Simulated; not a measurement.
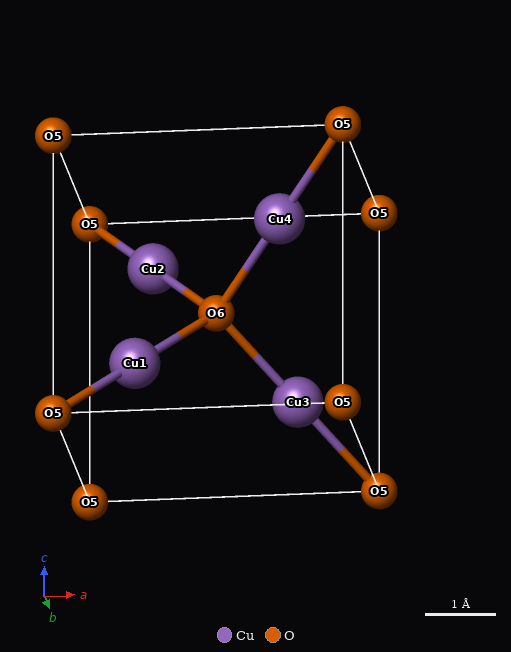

Reference structure: a crystal of Cu2O (set up in Pn-3m). A ball-and-stick model of the cell of the calculation, seen from a free direction.

The calculation used DFT PBEsol, scalar-relativistic, plane waves, PAW. Settings: plane-wave cutoff 420 eV; occupations gaussian; smearing width 0.02 eV; no spin polarisation. The k-mesh is chosen for each cell (8×8×8, 6×6×6).

Now this is done to it. Every copper atom is replaced by gold and every oxygen atom is replaced by sulfur, which gives Au2S. Cell and atoms are relaxed again (to zero pressure within 0.1 GPa, forces under 0.01 eV/Å).

Input
```yaml
crystal:
  lattice:
    - [5.2329708874, 0.0, 0.0]
    - [0.0, 5.2329708874, 0.0]
    - [0.0, 0.0, 5.2329708874]
  atoms:
    - { symbol: Au, position: [0.25, 0.25, 0.25] }
    - { symbol: Au, position: [0.25, 0.75, 0.75] }
    - { symbol: Au, position: [0.75, 0.75, 0.25] }
    - { symbol: Au, position: [0.75, 0.25, 0.75] }
    - { symbol: S, position: [0.0, 0.0, 0.0] }
    - { symbol: S, position: [0.5, 0.5, 0.5] }
basis:
  ecutwfc: 420
kpoints:
  mp_grid: { grid: [6, 6, 6] }
hamiltonian:
  xc: pbesol
scf:
  occupations: { method: gaussian, width: 0.02 }
output:
  forces: true
  stress: true
  eigenvalues: true
relax:
  adjacent_minimum: "off"
  f_tol: 0.01
  max_steps: 60
  cell: { stress_tol: 0.1 }
```

Launched with:
```bash
dft run input.yaml --threads 1 --pin off --max-ram 2560MiB --backend cpu --events-out ev --progress --plain --runs-dir out
```

> What is the effect?

The volume per atom goes from 12.55 to 23.93 Å³. The gap on the k-mesh: 0.56 eV before, 1.91 eV after. The volume changes by +90.7 %, with a = b = c 4.222 → 5.236 Å (+24.0 %). The space group stays Pn-3m (No. 224).

Drawn alike, the variant:

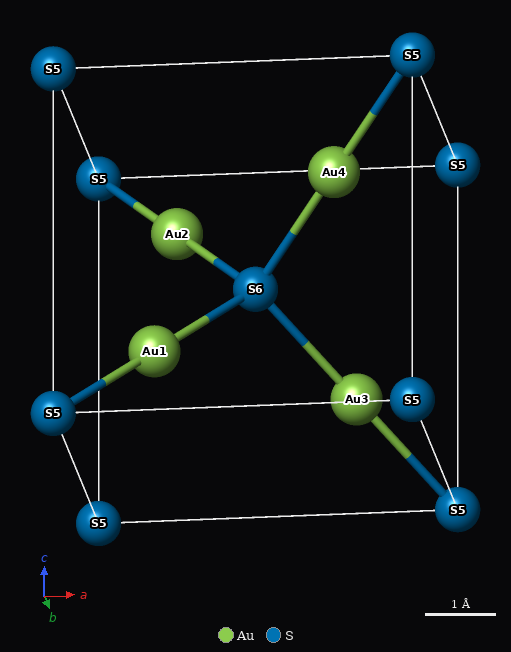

Time and hardware: of two of the runs behind this (PBEsol cell relaxation; inputs of 6 atoms), the shorter took 24 s of wall time and the longer 72 s, on one thread of Arm Neoverse V1. The hosts were shared with other jobs. The program was a development build.
